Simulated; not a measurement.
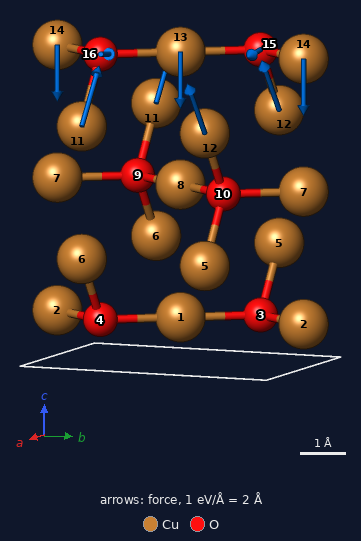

Starting geometry of a slab of composition Cu$_{5}$O$_{3}$ (cut from the Pn-3m phase) with the computed forces as blue arrows. A ball-and-stick model of the cell of the calculation, outlined in the plane, without the vacuum (origin shifted), seen slightly off an axis.

Case: clean slab, lower half held. The slab is the (1 1 0) face of Cu2O. 6 atoms are held fixed.

Computed with DFT PBEsol, scalar-relativistic, plane waves, PAW.

Input
```yaml
crystal:
  lattice:
    - [4.2223527955, 0.0, 0.0]
    - [0.0, 5.9713085886, 0.0]
    - [0.0, 0.0, 22.9713085886]
  atoms:
    - { symbol: Cu, position: [0.25, 0.25, 0.3700268083] }
    - { symbol: Cu, position: [0.25, 0.75, 0.3700268083] }
    - { symbol: O, position: [0.0, 0.5, 0.3700268083] }
    - { symbol: O, position: [0.5, 0.0, 0.3700268083] }
    - { symbol: Cu, position: [0.75, 0.5, 0.4350134042] }
    - { symbol: Cu, position: [0.75, 0.0, 0.4350134042] }
    - { symbol: Cu, position: [0.25, 0.75, 0.5] }
    - { symbol: Cu, position: [0.25, 0.25, 0.5] }
    - { symbol: O, position: [0.0, 0.0, 0.5] }
    - { symbol: O, position: [0.5, 0.5, 0.5] }
    - { symbol: Cu, position: [0.75, 0.0, 0.5649865958] }
    - { symbol: Cu, position: [0.75, 0.5, 0.5649865958] }
    - { symbol: Cu, position: [0.25, 0.25, 0.6299731917] }
    - { symbol: Cu, position: [0.25, 0.75, 0.6299731917] }
    - { symbol: O, position: [0.0, 0.5, 0.6299731917] }
    - { symbol: O, position: [0.5, 0.0, 0.6299731917] }
basis:
  ecutwfc: 420
kpoints:
  mp_grid: { grid: [7, 5, 1] }
hamiltonian:
  xc: pbesol
scf:
  occupations: { method: gaussian, width: 0.05 }
output:
  forces: true
  eigenvalues: true
relax:
  adjacent_minimum: "off"
  f_tol: 0.03
  max_steps: 70
  constraints: [{ sites: [0, 1, 2, 3, 4, 5] }]
efield:
  axis: 3
  dipole_correction: true
  ramp_width: 0.04
```

Run as
```bash
dft run input.yaml --threads 4 --pin off --max-ram 10240MiB --backend cpu --events-out ev --progress --plain --runs-dir out
```

> What follows when this structure is relaxed?

It isn't relaxed: the largest force vector, on Cu atoms, is 0.80 eV/Å. The final displacements follow the starting forces only in part (cosine between the two patterns 0.69). Over 3 geometry steps the energy falls by 0.234 eV per cell of the calculation. Largest force component left free by the constraints: 0.65 eV/Å at the start, 0.026 eV/Å at the end. The largest moves, 0.28 Å, are those of Cu13 and Cu14. Cu13 goes along the normal (−c). Largest moves by element: Cu 0.28 Å, O 0.11 Å. The lattice vectors keep their values. Among the contacts that change: Cu11–O16 1.828 → 1.794 Å, O10–Cu12 1.828 → 1.844 Å, Cu5–O10 1.828 → 1.822 Å. Among the angles between lasting bonds that change: O15–Cu13–O16 180.0° → 167.0°, Cu11–O16–Cu13 109.5° → 104.0°, Cu13–O16–Cu14 109.5° → 112.7°.

Run time: a run of the PBEsol relaxation behind this (16 atoms in its input) took 2.8 min of wall time on 4 threads of Intel Xeon Platinum 8259CL (Skylake/Cascade Lake), with a peak memory of 2.1 GiB. The host was shared with other jobs. The program was a development build.
